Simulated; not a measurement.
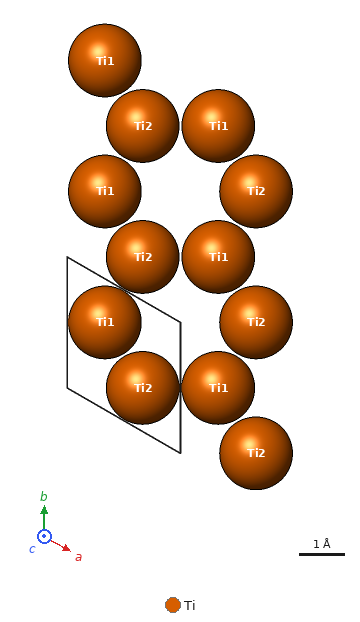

Fig. 1: The structure of the first run (spheres-only view of the cell of the calculation, repeated 2 × 3 × 1, along the c axis; atoms are numbered from 1 in the order of the input). An atom can appear more than once, as a periodic image.

## Mending a geometry relaxation on Ti

System: Ti (P6₃/mmc, 2 atoms in the cell).
Method of the first run: DFT, PBE, plane waves, PAW.

The structure derives from an entry of the Crystallography Open Database. Text and figures count atoms from 1; the logs count them from 0 in places.

### Input, the first run
```yaml
crystal:
  lattice:
    - [2.95, 0.0, 0.0]
    - [-1.475, 2.5547749412, 0.0]
    - [0.0, 0.0, 4.68]
  atoms:
    - { symbol: TIx, position: [0.3333333333, 0.6666666667, 0.25] }
    - { symbol: Ti, position: [0.6666666667, 0.3333333333, 0.75] }
basis:
  ecutwfc: 420
kpoints:
  mp_grid: { grid: [18, 18, 10] }
hamiltonian:
  xc: pbe
scf:
  occupations: { method: gaussian, width: 0.1 }
  max_iter: 100
output:
  forces: true
  eigenvalues: true
  stress: true
relax:
  adjacent_minimum: "off"
  f_tol: 0.005
  max_steps: 80
  cell: { stress_tol: 0.05 }
```

Launched with:
```bash
dft run input.yaml --threads 4 --pin off --max-ram 11264MiB --backend cpu --events-out ev --progress --plain --runs-dir out
```

Hardware: 4 threads of AMD EPYC 7571, 32 GiB of memory available, shared host.

### Output (the first run)
```
Error: YAML parse error: error: line 7 column 17: `TIx` is not an element symbol (H … Og, case-exact)
 --> <input>:7:17
  |
5 |     - [0.0, 0.0, 4.68]
6 |   atoms:
7 |     - { symbol: TIx, position: [0.3333333333, 0.6666666667, 0.25] }
  |                 ^ `TIx` is not an element symbol (H … Og, case-exact)
8 |     - { symbol: Ti, position: [0.6666666667, 0.3333333333, 0.75] }
9 | basis:
  |
```

### What went wrong, and how is the input to be mended?

This input holds a deliberate fault: an unknown element (`crystal.atoms[0].symbol`). The program refused the input: “YAML parse error: error: line 7 column 17: `TIx` is not an element symbol (H … Og, case-exact) --> <input>:7:17 | 5 | - [0.0, 0.0, 4.68] 6 | atoms: 7 | - { symbol: TIx, position: [0.3333333333, 0.6666666667, 0.25] } | ^ `TIx` is not an element symbol (H … Og, case-exact) 8 | - { symbol: Ti, position: [0.6666666667, …”

A run of the same system that converges differs from this input as follows (lines with − go, lines with + come):
```diff
-    - { symbol: TIx, position: [0.3333333333, 0.6666666667, 0.25] }
+    - { symbol: Ti, position: [0.3333333333, 0.6666666667, 0.25] }
-  max_iter: 100
```

### Output, shortened to warnings, some set-up lines, iterations and results (the second run)
```
Basis set: ecut = 420 eV, 687 PW (Γ), exchange–correlation on 40×40×64 points (8 copies of the dense FFT grid, shifted against one another)
Symmetry: 24 space group operations
k-points: 222 of 3240
Initial density: superposition of atomic densities (neutral atoms: chi_scale 0, normalization atom), corrected by the library's trained network
[...]
SCF iter   1: F=—  HF=-4999.337260 eV  |F-HF|=—  |Δ(HF+E_count)|=         —  Δρ=4.92e-3  dr2=4.06e-3  ethr=1.77e-3  ⟨swp⟩=3.6  Hψ=14226  notcnv=0
SCF iter   2: F=—  HF=-4999.336364 eV  |F-HF|=—  |Δ(HF+E_count)|=   8.96e-4  Δρ=2.46e-3  dr2=1.09e-3  ethr=1.69e-5  ⟨swp⟩=1.0  Hψ=5330  notcnv=0
SCF iter   3: F=—  HF=-4999.336516 eV  |F-HF|=—  |Δ(HF+E_count)|=   1.51e-4  Δρ=3.16e-4  dr2=1.42e-5  ethr=4.53e-6  ⟨swp⟩=2.4  Hψ=5236  notcnv=0
SCF iter   4: F=—  HF=-4999.336546 eV  |F-HF|=—  |Δ(HF+E_count)|=   3.08e-5  Δρ=8.19e-5  dr2=2.01e-6  ethr=5.90e-8  ⟨swp⟩=2.5  Hψ=6146  notcnv=0
SCF iter   5: F=-4999.336546 eV  HF=-4999.336546 eV  |F-HF|=9.76e-10  |Δ(HF+E_count)|=   6.26e-7  Δρ=1.01e-5  dr2=2.34e-8  ethr=8.38e-9  ⟨swp⟩=2.5  Hψ=5841  notcnv=0
[... 30 lines ...]
SCF iter   4: F=—  HF=-4999.338999 eV  |F-HF|=—  |Δ(HF+E_count)|=  5.46e-12  Δρ=3.93e-7  dr2=2.18e-11  ethr=1.46e-12  ⟨swp⟩=3.0  Hψ=6326  notcnv=0
SCF iter   5: F=-4999.338999 eV  HF=-4999.338999 eV  |F-HF|=0.00e0  |Δ(HF+E_count)|=  1.18e-11  Δρ=1.14e-7  dr2=1.65e-12  ethr=1.00e-12  ⟨swp⟩=1.0  Hψ=3552  notcnv=0
SCF iter   6: F=-4999.338999 eV  HF=-4999.338999 eV  |F-HF|=0.00e0  |Δ(HF+E_count)|=    0.00e0  Δρ=2.49e-8  dr2=7.32e-14  ethr=1.00e-12  ⟨swp⟩=3.0  Hψ=12913  notcnv=0
SCF 5 converged in 6 iterations: F = -4999.338999 eV  dr2 = 7.32e-14
relax step   5: F+E_penalty+E_count = -4999.33899946 eV  Δ(F+E_penalty+E_count) = +4.585e-5 eV  max|allowed force component| = 8.280e-16 eV/Å  Δτ_max = 0.0000 Å  P = +0.008 …
basis re-selected at this cell: Δ(F+E_penalty+E_count) = +4.585e-5 eV, ΔP = +0.002 GPa vs the last step (what re-selecting the basis moved, of the pressure what is left beyond the Pulay correction that the steps carried, after the strain that the cell walked since its last selection, with what the …
SCF converged after 6 iterations
Free energy (F): -4999.338999 eV
Harris-Foulkes:  -4999.338999 eV  (|F-HF|=0.00e0)
Internal energy: -4999.329624 eV  (E = F + TS)
E sigma→0 (E₀):  -4999.334312 eV
Entropy (-TS):   -0.009376 eV (-4.688 meV/atom)
Fermi energy:    13.374083 eV
--- Per-component energies (eV) ---
  E_band       = -315.402868
  E_kinetic    = 544.653216
  E_local      = -1626.900900  (includes V_loc(G=0)·N_el)
  E_nonlocal   = 16.052156
  E_hartree    = 668.154425
  E_xc         = -194.925757
  E_vxc        = -243.860619  (∫ρ·V_xc dr)
  E_paw        = -2095.098434  (= ΣΔE_a)
  E_vpaw       = -341.655808  (= ΣTr[D̂ρ^β])
  E_aug_tail   = 0.000231  (compensation charges beyond the density's cutoff)
  E_ewald      = -2311.264559
  E_smearing   = -0.009376  (= −TS)
  E_closure    = 0.000000  (closes the sum)
  Σ components = -4999.338999   (vs F -4999.338999, Δ=0.00e0)
--- Forces (eV/Å), atoms counted from 1 ---
  atom   1  Ti    -0.00000000     0.00000000    -0.00000000
  atom   2  Ti    -0.00000000    -0.00000000     0.00000000
  max |Σ_I F_I| component: 1.11e-16 eV/Å
--- Stress (GPa, compression-positive) ---
        0.019218       0.000000       0.000000
        0.000000       0.019218       0.000000
        0.000000       0.000000      -0.014824
  P = ⅓ Tr σ = 0.0079 GPa (0.079 kbar)
--- Relaxed structure (4 steps of the walk, 3 accepted, 1 SCFs on fresh bases) ---
  F+E_penalty+E_count = -4999.33899946 eV   max|allowed force component| = 8.280e-16 eV/Å   (the final SCF, on the basis selected at the relaxed cell)
  cell:  # Å, volume = 34.7776 Å³
    - [2.938582106145548, 0.0, -5.774766228227861e-35]
    - [-1.469291053072774, 2.5448867550284247, -4.816842075191703e-19]
    - [-9.161324050141177e-35, -8.823799133346374e-19, 4.650427181113445]
  atoms:
    - { symbol: Ti, position: [0.33333333333333326, 0.6666666666666665, 0.25] }
    - { symbol: Ti, position: [0.6666666666666666, 0.33333333333333326, 0.7500000000000001] }
```

### The two runs side by side

| quantity | the first run | the second run |
| --- | --- | --- |
| outcome | refused | converged |
| free energy per atom (eV) | – | −2499.6695 |
| gap on the mesh (eV) | – | 0.00 |
| pressure (GPa) | – | 0.01 |
| volume per atom (Å³) | – | 17.39 |
| largest force (eV/Å) | – | 0.000 |
| SCF iterations | – | 30 |
| irreducible k-points | – | 222 |
